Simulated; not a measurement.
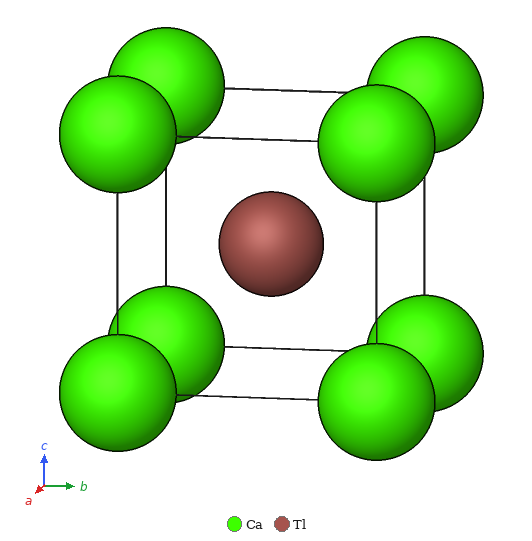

An orthographic spheres-only view of the structure, slightly off an axis. The simulation cell is outlined; an atom on or near a face, edge or corner is repeated at each equivalent position.

```xyz
2
Lattice="3.9097 0.0000 0.0000 0.0000 3.9097 0.0000 0.0000 0.0000 3.9097" Properties=species:S:1:pos:R:3 pbc="T T T"
Ca    0.0000    0.0000    0.0000
Tl    1.9549    1.9549    1.9549
```

Method used: unnamed code, DFT, PAW plane waves, r2SCAN. It ran with E_cut = 500 eV, k-points on a 9×9×9 grid, Gaussian smearing of 0.24 eV, no spin polarisation.

How charged are the atoms, by the Bader scheme?

Ca +1.34 e; Tl -1.34 e.

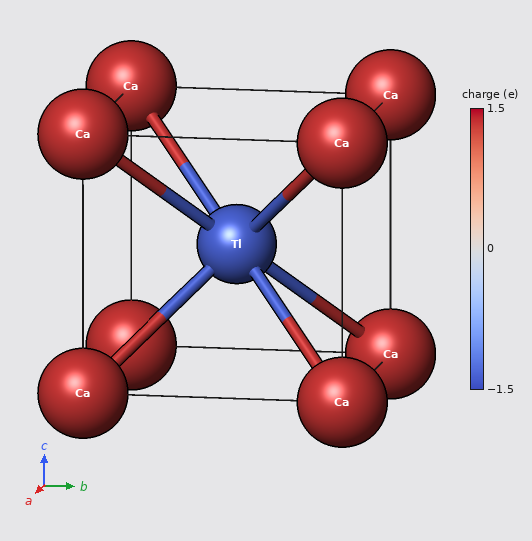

The atoms coloured by those charges.

The picture shows a structure as deposited in the Crystallography Open Database, scaled to 105.0 % of the listed volume; the geometry isn't optimised. It went into a calculation with the program.

Time and hardware: the run behind this (2 atoms in its input) took 13 s of wall time on one thread (processor not recorded). The program was a development build.
